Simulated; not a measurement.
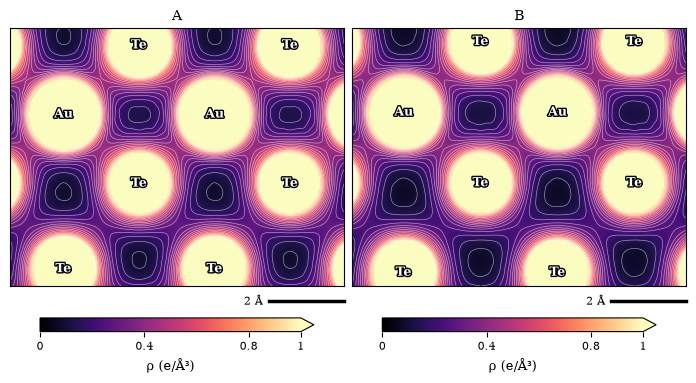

Te₂Au. The valence pseudo-density of two cells that differ in size and shape, on the (011̄) plane of each (indices in the axes of the calculation cell), at one length scale and on one colour scale: B has 24.0 Å³ an atom and A 22.3.

All numbers below come from DFT PBEsol, scalar-relativistic, plane waves, PAW.

Core electrons are frozen (PAW), and the valence fields are smoothed inside the atomic spheres.

Q: What does the compression do to the bonding and the properties?

A: From the larger cell to the smaller, Te–Te goes from 3.14 to 3.03 Å, and the density at its midpoint from 0.25 to 0.29 e/Å³; Te–Au goes from 2.77 to 2.72 Å, and the density at its midpoint from 0.41 to 0.45 e/Å³; the pressure goes from 5 to 14 GPa.

Wall times with 3 atoms in the input: PBEsol relaxation, 86 s; PBEsol fixed-volume relaxation, 2 min. They ran on one thread of AMD EPYC (Zen 3). This isn't a like-for-like benchmark. The hosts were shared, and the program was a development build.
